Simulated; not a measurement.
**Geometry relaxation, with input and output: SiC (part 3 of 3)**

Continued. System: SiC (slab, 24 atoms in the cell). Method: DFT PBE+D3(BJ), scalar-relativistic, plane waves, PAW, no spin polarisation; cutoff 420 eV, 3×3×1 k-mesh, Gaussian smearing of 0.05 eV. The structure derives from an entry of the Crystallography Open Database. The input holds or restrains some coordinates. It belongs to a series of runs on one base structure; here: clean slab, lower planes held.

Geometry of the input (Å; fractional positions):
```
6.1500  0.0000  0.0000
-3.0750  5.3261  0.0000
0.0000  0.0000  21.6491
C  0.5000  0.0000  0.3695
C  0.5000  0.5000  0.3695
C  0.0000  0.0000  0.3695
C  -0.0000  0.5000  0.3695
Si 0.1667  0.8333  0.3985
Si 0.1667  0.3333  0.3985
Si 0.6667  0.8333  0.3985
Si 0.6667  0.3333  0.3985
C  0.6667  0.8333  0.4855
C  0.6667  0.3333  0.4855
C  0.1667  0.8333  0.4855
C  0.1667  0.3333  0.4855
Si 0.3333  0.6667  0.5145
Si 0.3333  0.1667  0.5145
Si 0.8333  0.6667  0.5145
Si 0.8333  0.1667  0.5145
C  0.8333  0.6667  0.6015
C  0.8333  0.1667  0.6015
C  0.3333  0.6667  0.6015
C  0.3333  0.1667  0.6015
Si 0.5000  0.5000  0.6305
Si 0.5000  0.0000  0.6305
Si -0.0000  0.5000  0.6305
Si 0.0000  0.0000  0.6305
```

Output, continued:
```
  k-point 2: bands = ["-14.8570", "-14.8570", "-14.8570", "-13.5295", "-13.5295", "-13.5295", "-12.3477", "-11.7980", "-11.3233", "-11.3233", "-11.3233", "-9.5745", "-8.8199", "-8.2673", "-7.3695", "-7.3695", "-7.3695", "-7.3090", "-6.3944", "-6.3944", "-6.3944", "-6.2837", "-6.1556", "-5.4673", "-5.4673", "-5.4673", "-4.9184", "-4.4273", "-4.4273", "-4.4273", "-4.2693", "-4.2693", "-4.2693", "-3.6545", "-3.5678", "-3.5678", "-3.5678", "-3.0710", "-2.8751", "-2.8751", "-2.8751", "-1.6495", "-1.6495", "-1.6495", "-0.3008", "0.0638", "0.0638", "0.0638", "0.4950", "0.4950", "0.4950", "0.5862", "3.6548", "3.8811", "3.8811", "3.8811", "3.9910", "4.6993", "4.7099", "4.7099", "4.7099", "5.2250", "5.2250", "5.2250", "5.9742", "5.9742", "5.9742", "6.5791", "6.5791", "6.5791", "7.0189", "7.0450"]
--- Relaxed structure (5 steps of the walk, 5 accepted, 0 SCFs on fresh bases) ---
  F+E_penalty+E_count = -10635.46299684 eV   max|allowed force component| = 2.737e-2 eV/Å
  atoms:
    - { symbol: C, position: [0.5, 0.0, 0.36952977380000007] }
    - { symbol: C, position: [0.5, 0.5, 0.36952977380000007] }
    - { symbol: C, position: [0.0, 0.0, 0.36952977380000007] }
    - { symbol: C, position: [0.0, 0.5, 0.36952977380000007] }
    - { symbol: Si, position: [0.16666666666666663, 0.8333333333333335, 0.39852315740000005] }
    - { symbol: Si, position: [0.16666666666666666, 0.33333333333333337, 0.39852315740000005] }
    - { symbol: Si, position: [0.6666666666666666, 0.8333333333333335, 0.39852315740000005] }
    - { symbol: Si, position: [0.6666666666666665, 0.33333333333333337, 0.39852315740000005] }
    - { symbol: C, position: [0.6666666666666666, 0.8333333333333335, 0.48550330820000004] }
    - { symbol: C, position: [0.6666666666666665, 0.33333333333333337, 0.48550330820000004] }
    - { symbol: C, position: [0.16666666666666663, 0.8333333333333335, 0.48550330820000004] }
    - { symbol: C, position: [0.16666666666666666, 0.33333333333333337, 0.48550330820000004] }
    - { symbol: Si, position: [0.3333333333333334, 0.6666666666666667, 0.5123910120003449] }
    - { symbol: Si, position: [0.33333333333333337, 0.16666666666666669, 0.5123910120003449] }
    - { symbol: Si, position: [0.8333333333333336, 0.6666666666666667, 0.5123910120003449] }
    - { symbol: Si, position: [0.8333333333333336, 0.16666666666666669, 0.5123910120003449] }
    - { symbol: C, position: [0.8333333333333336, 0.6666666666666667, 0.6032667155076433] }
    - { symbol: C, position: [0.8333333333333336, 0.16666666666666669, 0.6032667155076433] }
    - { symbol: C, position: [0.3333333333333334, 0.6666666666666667, 0.6032667155076433] }
    - { symbol: C, position: [0.33333333333333337, 0.16666666666666669, 0.6032667155076433] }
    - { symbol: Si, position: [0.5, 0.5, 0.6271878490818353] }
    - { symbol: Si, position: [0.5, -9.803852547761392e-35, 0.6271878490818353] }
    - { symbol: Si, position: [0.0, 0.5, 0.6271878490818353] }
    - { symbol: Si, position: [-1.4812677120547065e-18, 6.251720706583467e-34, 0.6271878490818353] }
```

Trajectory as extended XYZ (Å, eV, eV/Å), 5 frames, from step=1 to step=5:
```
24
Lattice="6.1500 0.0000 0.0000 -3.0750 5.3261 0.0000 0.0000 0.0000 21.6491" Properties=species:S:1:pos:R:3:forces:R:3 step=1 energy=-10635.19820
C     3.0750    0.0000    8.0000    0.0000   0.0000   2.1744
C     1.5375    2.6630    8.0000    0.0000   0.0000   2.1744
C     0.0000    0.0000    8.0000    0.0000   0.0000   2.1744
C    -1.5375    2.6630    8.0000    0.0000   0.0000   2.1744
Si   -1.5375    4.4384    8.6277    0.0000   0.0000  -2.9842
Si    0.0000    1.7754    8.6277    0.0000   0.0000  -2.9842
Si    1.5375    4.4384    8.6277    0.0000   0.0000  -2.9842
Si    3.0750    1.7754    8.6277    0.0000   0.0000  -2.9842
C     1.5375    4.4384   10.5107    0.0000   0.0000   1.2143
C     3.0750    1.7754   10.5107    0.0000   0.0000   1.2143
C    -1.5375    4.4384   10.5107    0.0000   0.0000   1.2143
C     0.0000    1.7754   10.5107    0.0000   0.0000   1.2143
Si    0.0000    3.5507   11.1384    0.0000   0.0000  -1.0253
Si    1.5375    0.8877   11.1384    0.0000   0.0000  -1.0253
Si    3.0750    3.5507   11.1384    0.0000   0.0000  -1.0253
Si    4.6125    0.8877   11.1384    0.0000   0.0000  -1.0253
C     3.0750    3.5507   13.0215    0.0000   0.0000   1.2432
C     4.6125    0.8877   13.0215    0.0000   0.0000   1.2432
C     0.0000    3.5507   13.0215    0.0000   0.0000   1.2432
C     1.5375    0.8877   13.0215    0.0000   0.0000   1.2432
Si    1.5375    2.6630   13.6491    0.0000   0.0000  -0.6228
Si    3.0750    0.0000   13.6491    0.0000   0.0000  -0.6228
Si   -1.5375    2.6630   13.6491    0.0000   0.0000  -0.6228
Si    0.0000    0.0000   13.6491    0.0000   0.0000  -0.6228
24
Lattice="6.1500 0.0000 0.0000 -3.0750 5.3261 0.0000 0.0000 0.0000 21.6491" Properties=species:S:1:pos:R:3:forces:R:3 step=2 energy=-10635.33166
C     3.0750    0.0000    8.0000    0.0000   0.0000   2.1695
C     1.5375    2.6630    8.0000    0.0000   0.0000   2.1695
C     0.0000    0.0000    8.0000    0.0000   0.0000   2.1695
C    -1.5375    2.6630    8.0000    0.0000   0.0000   2.1695
Si   -1.5375    4.4384    8.6277    0.0000   0.0000  -3.0772
Si    0.0000    1.7754    8.6277    0.0000   0.0000  -3.0772
Si    1.5375    4.4384    8.6277    0.0000   0.0000  -3.0772
Si    3.0750    1.7754    8.6277    0.0000   0.0000  -3.0772
C     1.5375    4.4384   10.5107    0.0000   0.0000   1.0912
C     3.0750    1.7754   10.5107    0.0000   0.0000   1.0912
C    -1.5375    4.4384   10.5107    0.0000   0.0000   1.0912
C     0.0000    1.7754   10.5107    0.0000   0.0000   1.0912
Si    0.0000    3.5507   11.1192    0.0000   0.0000  -0.6794
Si    1.5375    0.8877   11.1192    0.0000   0.0000  -0.6794
Si    3.0750    3.5507   11.1192    0.0000   0.0000  -0.6794
Si    4.6125    0.8877   11.1192    0.0000   0.0000  -0.6794
C     3.0750    3.5507   13.0219    0.0000   0.0000   0.8931
C     4.6125    0.8877   13.0219    0.0000   0.0000   0.8931
C     0.0000    3.5507   13.0219    0.0000   0.0000   0.8931
C     1.5375    0.8877   13.0219    0.0000   0.0000   0.8931
Si    1.5375    2.6630   13.6165    0.0000   0.0000  -0.3971
Si    3.0750    0.0000   13.6165    0.0000   0.0000  -0.3971
Si   -1.5375    2.6630   13.6165    0.0000   0.0000  -0.3971
Si    0.0000    0.0000   13.6165    0.0000   0.0000  -0.3971
24
Lattice="6.1500 0.0000 0.0000 -3.0750 5.3261 0.0000 0.0000 0.0000 21.6491" Properties=species:S:1:pos:R:3:forces:R:3 step=3 energy=-10635.44083
C     3.0750    0.0000    8.0000    0.0000   0.0000   2.1752
C     1.5375    2.6630    8.0000    0.0000   0.0000   2.1752
C     0.0000    0.0000    8.0000    0.0000   0.0000   2.1752
C    -1.5375    2.6630    8.0000    0.0000   0.0000   2.1752
Si   -1.5375    4.4384    8.6277    0.0000   0.0000  -3.2290
Si    0.0000    1.7754    8.6277    0.0000   0.0000  -3.2290
Si    1.5375    4.4384    8.6277    0.0000   0.0000  -3.2290
Si    3.0750    1.7754    8.6277    0.0000   0.0000  -3.2290
C     1.5375    4.4384   10.5107    0.0000   0.0000   1.2793
C     3.0750    1.7754   10.5107    0.0000   0.0000   1.2793
C    -1.5375    4.4384   10.5107    0.0000   0.0000   1.2793
C     0.0000    1.7754   10.5107    0.0000   0.0000   1.2793
Si    0.0000    3.5507   11.1061    0.0000   0.0000   0.0349
Si    1.5375    0.8877   11.1061    0.0000   0.0000   0.0349
Si    3.0750    3.5507   11.1061    0.0000   0.0000   0.0349
Si    4.6125    0.8877   11.1061    0.0000   0.0000   0.0349
C     3.0750    3.5507   13.0914    0.0000   0.0000  -0.0706
C     4.6125    0.8877   13.0914    0.0000   0.0000  -0.0706
C     0.0000    3.5507   13.0914    0.0000   0.0000  -0.0706
C     1.5375    0.8877   13.0914    0.0000   0.0000  -0.0706
Si    1.5375    2.6630   13.6259    0.0000   0.0000  -0.1921
Si    3.0750    0.0000   13.6259    0.0000   0.0000  -0.1921
Si   -1.5375    2.6630   13.6259    0.0000   0.0000  -0.1921
Si    0.0000    0.0000   13.6259    0.0000   0.0000  -0.1921
24
Lattice="6.1500 0.0000 0.0000 -3.0750 5.3261 0.0000 0.0000 0.0000 21.6491" Properties=species:S:1:pos:R:3:forces:R:3 step=4 energy=-10635.46300
C     3.0750    0.0000    8.0000    0.0000   0.0000   2.1703
C     1.5375    2.6630    8.0000    0.0000   0.0000   2.1703
C     0.0000    0.0000    8.0000    0.0000   0.0000   2.1703
C    -1.5375    2.6630    8.0000    0.0000   0.0000   2.1703
Si   -1.5375    4.4384    8.6277    0.0000   0.0000  -3.2469
Si    0.0000    1.7754    8.6277    0.0000   0.0000  -3.2469
Si    1.5375    4.4384    8.6277    0.0000   0.0000  -3.2469
Si    3.0750    1.7754    8.6277    0.0000   0.0000  -3.2469
C     1.5375    4.4384   10.5107    0.0000   0.0000   1.0779
C     3.0750    1.7754   10.5107    0.0000   0.0000   1.0779
C    -1.5375    4.4384   10.5107    0.0000   0.0000   1.0779
C     0.0000    1.7754   10.5107    0.0000   0.0000   1.0779
Si    0.0000    3.5507   11.0928    0.0000   0.0000  -0.0120
Si    1.5375    0.8877   11.0928    0.0000   0.0000  -0.0120
Si    3.0750    3.5507   11.0928    0.0000   0.0000  -0.0120
Si    4.6125    0.8877   11.0928    0.0000   0.0000  -0.0120
C     3.0750    3.5507   13.0602    0.0000   0.0000   0.0274
C     4.6125    0.8877   13.0602    0.0000   0.0000   0.0274
C     0.0000    3.5507   13.0602    0.0000   0.0000   0.0274
C     1.5375    0.8877   13.0602    0.0000   0.0000   0.0274
Si    1.5375    2.6630   13.5781    0.0000   0.0000  -0.0167
Si    3.0750    0.0000   13.5781    0.0000   0.0000  -0.0167
Si   -1.5375    2.6630   13.5781    0.0000   0.0000  -0.0167
Si    0.0000    0.0000   13.5781    0.0000   0.0000  -0.0167
24
Lattice="6.1500 0.0000 0.0000 -3.0750 5.3261 0.0000 0.0000 0.0000 21.6491" Properties=species:S:1:pos:R:3:forces:R:3 step=5 energy=-10635.46300
C     3.0750    0.0000    8.0000    0.0000   0.0000   2.1703
C     1.5375    2.6630    8.0000    0.0000   0.0000   2.1703
C     0.0000    0.0000    8.0000    0.0000   0.0000   2.1703
C    -1.5375    2.6630    8.0000    0.0000   0.0000   2.1703
Si   -1.5375    4.4384    8.6277    0.0000   0.0000  -3.2469
Si    0.0000    1.7754    8.6277    0.0000   0.0000  -3.2469
Si    1.5375    4.4384    8.6277    0.0000   0.0000  -3.2469
Si    3.0750    1.7754    8.6277    0.0000   0.0000  -3.2469
C     1.5375    4.4384   10.5107    0.0000   0.0000   1.0780
C     3.0750    1.7754   10.5107    0.0000   0.0000   1.0780
C    -1.5375    4.4384   10.5107    0.0000   0.0000   1.0780
C     0.0000    1.7754   10.5107    0.0000   0.0000   1.0780
Si    0.0000    3.5507   11.0928    0.0000   0.0000  -0.0120
Si    1.5375    0.8877   11.0928    0.0000   0.0000  -0.0120
Si    3.0750    3.5507   11.0928    0.0000   0.0000  -0.0120
Si    4.6125    0.8877   11.0928    0.0000   0.0000  -0.0120
C     3.0750    3.5507   13.0602    0.0000   0.0000   0.0274
C     4.6125    0.8877   13.0602    0.0000   0.0000   0.0274
C     0.0000    3.5507   13.0602    0.0000   0.0000   0.0274
C     1.5375    0.8877   13.0602    0.0000   0.0000   0.0274
Si    1.5375    2.6630   13.5781    0.0000   0.0000  -0.0167
Si    3.0750    0.0000   13.5781    0.0000   0.0000  -0.0167
Si   -1.5375    2.6630   13.5781    0.0000   0.0000  -0.0167
Si    0.0000    0.0000   13.5781    0.0000   0.0000  -0.0167
```

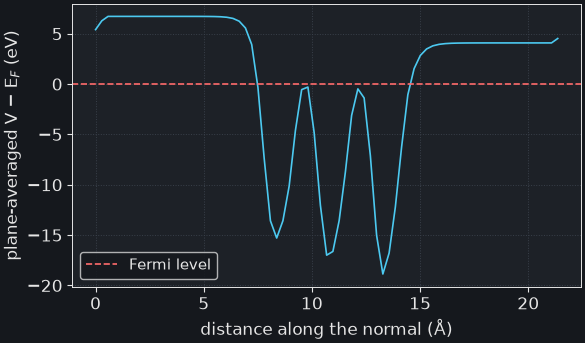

*Plane average of the electrostatic potential energy of an electron across the cell, from the Fermi level.*

The vacuum level lies 4.09 eV above the Fermi level on the upper side and 6.72 eV on the lower.

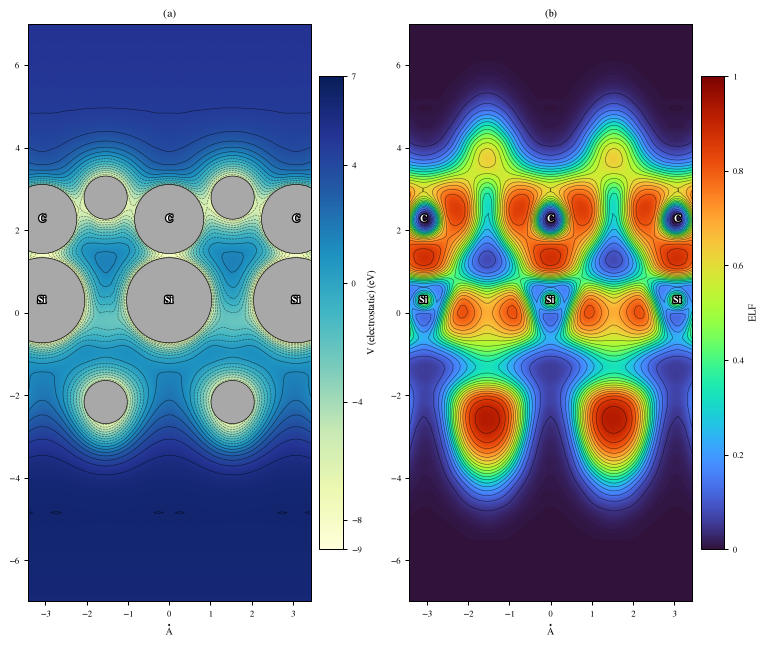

*(a) electrostatic potential energy of an electron; (b) electron localisation function on the (100) plane of the calculation cell, a cut from vacuum to vacuum. Grey discs, where drawn, cover atomic cores.*

The plane passes through Si and C nuclei. Si–C (1.97 Å): the ELF peaks at about 0.90 between the atoms, as expected for localised, shared-pair bonding. The fields are those of the smooth PAW valence density.

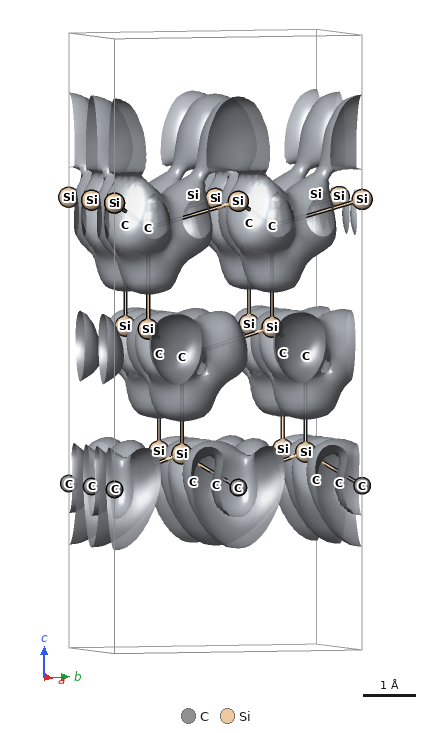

*Isosurface of the ELF at 0.7 (grey), seen at an oblique angle. Core shells and regions of very low density are left out. Sticks mark near contacts.*

Counts are for one cell; the picture repeats the cell along the surface. 

Summary:

- outcome: converged under the restraints of the input
- electrons treated: 96
- free energy: −10635.4630 eV
- work function, top face: 4.09 eV
- work function, bottom face: 6.72 eV
- Fermi energy: 0.119 eV
- gap on the k-point mesh: none (metallic)
- final volume: 709.12 Å³
- work function (upper face): 4.09 eV
- largest force (length of the vector) at the end, held atoms and coordinates included: 3.247 eV/Å
- wall time: 48 s (CPU time 93 s)
- peak memory: 0.95 GiB

Warnings of the run: the exchange-correlation potential is rough where the density is thin.
